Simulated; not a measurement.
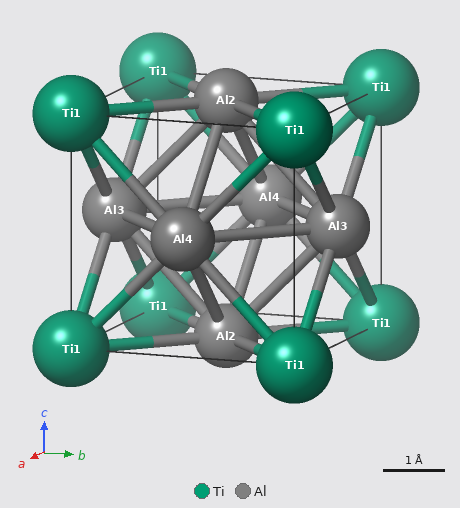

The starting point is a symmetric starting cell of TiAl3. The picture is a ball-and-stick view of the cell of the calculation, seen slightly off an axis.

Level of theory: DFT PBE, scalar-relativistic, plane waves, PAW. (plane-wave cutoff 420 eV; k-point mesh 10 × 10 × 10; occupations gaussian; smearing width 0.1 eV; no spin polarisation)

Now this is done to it. The cell is strained by +2.7 % along c and +5.7 % across it (volume +14.8 %) and the Al atoms are displaced by 0.09 Å relative to the cell: Al4 0.09 Å along −c. No relaxation follows. The starting cell wasn't computed here and needn't be at equilibrium, so the pressure needn't be due to the change alone.

What does the calculation give for the changed structure?

Answer. Near-neighbour distances before and after: Al–Ti 2.797 → 2.855 to 2.976 Å, Al–Al 2.797 → 2.855 to 2.976 Å. The space group (tolerance 0.01 Å) goes from Pm-3m (No. 221) to P-4m2 (No. 115). The pressure is −9.6 GPa (not all of it need come from the change, since the unchanged cell can be under pressure at this level too). The principal stresses (compression positive) are −7.9 GPa along c and −10.4 GPa across it. The largest forces, 0.44 eV/Å, act on Al3 and Al4; on Al4 it points along +c. The forces point straight back along the displacements (cosine −1.00).

The changed structure in the same view:

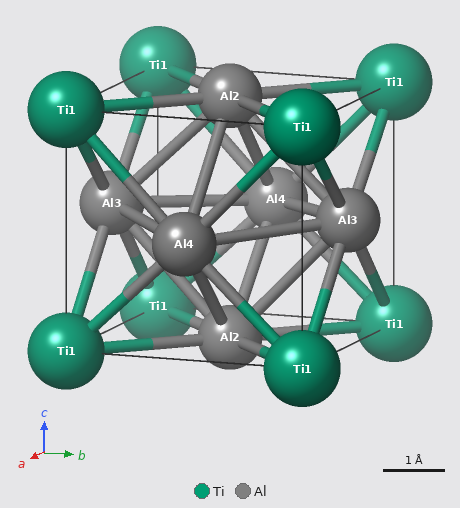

Cost: the PBE single point behind this (4 atoms in its input) took 3.9 s (wall time) on one thread (processor not recorded). Launch command: `dft run input.yaml --threads 1 --pin off --max-ram 1331MiB --backend cpu --events-out ev --progress --plain --runs-dir out`. The program was a development build.
